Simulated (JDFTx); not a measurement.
**BeSe: 7 runs along one coordinate**

System: BeSe (F-43m, 2 atoms in the cell).
Method: Kohn-Sham DFT of a periodic cell, PBEsol, PseudoDojo-SR-PBEsol-0.4.1-standard, no spin polarisation (JDFTx 1.7.0 (patched build)).

The 7 runs differ only in the geometry, by an even scaling of the cell at fixed fractional positions. The structure derives from an entry of the Crystallography Open Database.

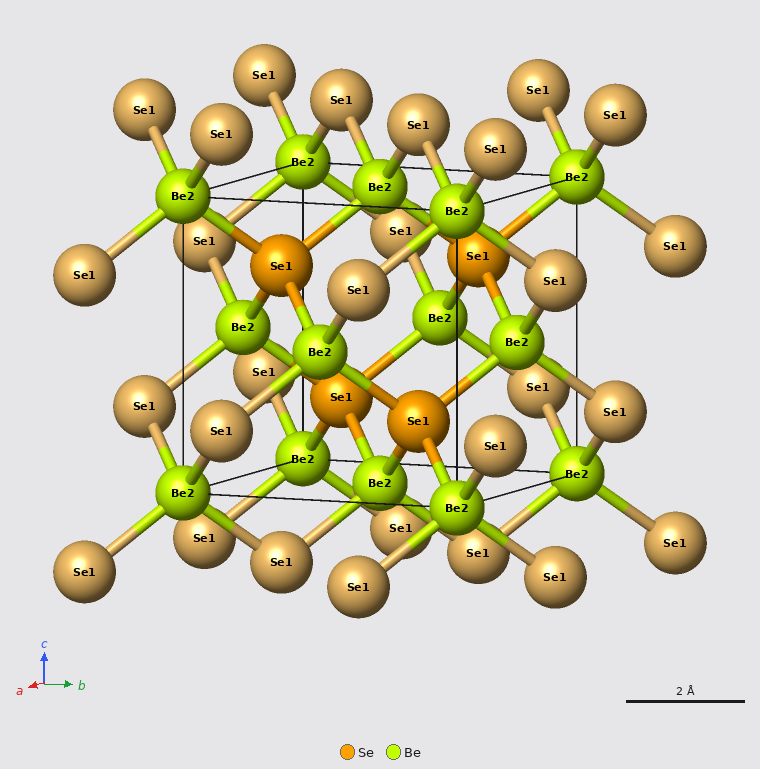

Figure 1. The structure of run 4 (ball-and-stick view of the cell 4 times as large as that of the calculation, set on its symmetry axes, seen slightly off an axis; neighbours outside the cell are drawn fainter; atoms are numbered from 1 in the order of the input). An atom can appear more than once, as a periodic image.

## Input of run 4
```
lattice \
    0.0000000000     4.7904557259     4.7904557259 \
    4.7904557259     0.0000000000     4.7904557259 \
    4.7904557259     4.7904557259     0.0000000000
coords-type Lattice
ion Se     0.7500000000     0.7500000000     0.7500000000 1
ion Be     0.0000000000     0.0000000000     0.0000000000 1

ion-species pseudo/Se.upf
ion-species pseudo/Be.upf
elec-cutoff 44 352
elec-ex-corr gga-PBEsol
kpoint-folding 9 9 9
elec-smearing Fermi 0.0018374661
elec-n-bands 16
electronic-SCF nIterations 100 energyDiffThreshold 1e-09
electronic-minimize nIterations 30 energyDiffThreshold 1e-7
forces-output-coords Cartesian

dump-name run.$VAR
dump End Ecomponents EigStats BandEigs Kpoints Forces Stress
```

Command:
```bash
jdftx -c 1 -i BeSe.in -o BeSe.out
```

Run 5 differs from it as follows:
```diff
-    0.0000000000     4.7904557259     4.7904557259 \
-    4.7904557259     0.0000000000     4.7904557259 \
-    4.7904557259     4.7904557259     0.0000000000
+    0.0000000000     4.8221815228     4.8221815228 \
+    4.8221815228     0.0000000000     4.8221815228 \
+    4.8221815228     4.8221815228     0.0000000000
```

## Results, with one run withheld

| run | volume per atom (Å³) | free energy per atom, from the lowest run given (meV) | pressure (GPa) | gap on the mesh (eV) |
| --- | --- | --- | --- | --- |
| 1 | 15.313 | 42.27 | 9.35 | 2.33 |
| 2 | 15.639 | 25.61 | 7.04 | 2.38 |
| 3 | 15.965 | 13.44 | 4.93 | 2.43 |
| 4 | 16.290 | 5.36 | 3.02 | 2.48 |
| 5 | 16.616 | ? | ? | ? |
| 6 | 16.942 | 0.00 | −0.30 | 2.56 |
| 7 | 17.268 | 2.08 | −1.75 | 2.60 |

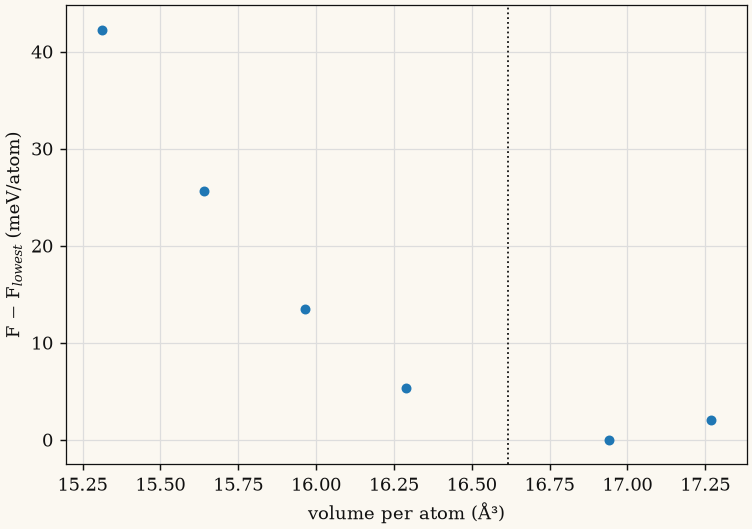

Figure 2. Free energy per atom of the runs given; the dotted line marks run 5.

Estimate the energy of run 5 from the others.

A cubic polynomial in V^(−2/3) (the Birch–Murnaghan form), fitted to the 6 runs given, misses them by at most 0.01 meV per atom. With x = V^(−2/3) − 0.15611 Å⁻², it reads F = 6.9404 + 3379.7 x + 4.0672e+05 x² − 2.3876e+05 x³ (meV per atom). At run 5 it gives 0.99 meV per atom, and the run itself gives 0.99. The slope of the fit gives a pressure −dF/dV of 1.29 GPa there, and the run prints 1.28 GPa. The fit has its minimum at 16.880 Å³ per atom, where V d²F/dV² gives 79.8 GPa: the bulk modulus at this level, since symmetry fixes the shape and the positions. The gap on the mesh goes, without turning, from 2.33 eV in run 1 to 2.60 eV in run 7; run 5 has 2.52 eV. These are gaps of this functional on this mesh, which can miss the band edges; they aren't the measured gap.

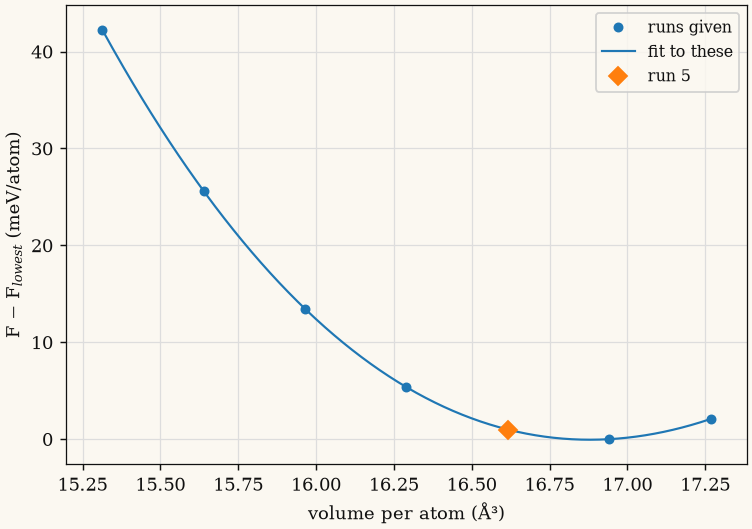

Figure 3. The fit and the withheld run.

## Some lines of the output (run 5)
```
[...]
unit cell volume = 224.265
     Etot =     -125.3414830653689336
        F =     -125.3414830653689478
	HOMO-LUMO gap: +0.092699
	Optical gap  : +0.161621 at state 0 ( [ +0.000000 +0.000000 +0.000000 ] spin 0 )
```

Time and hardware: 7 timed runs behind this (PBEsol equation of state; inputs of 2 atoms) needed 50 to 87 s of wall time each (median 80 s), on one thread of AMD EPYC 7R43 (Zen 3). The hosts were shared with other jobs, which can slow a run.
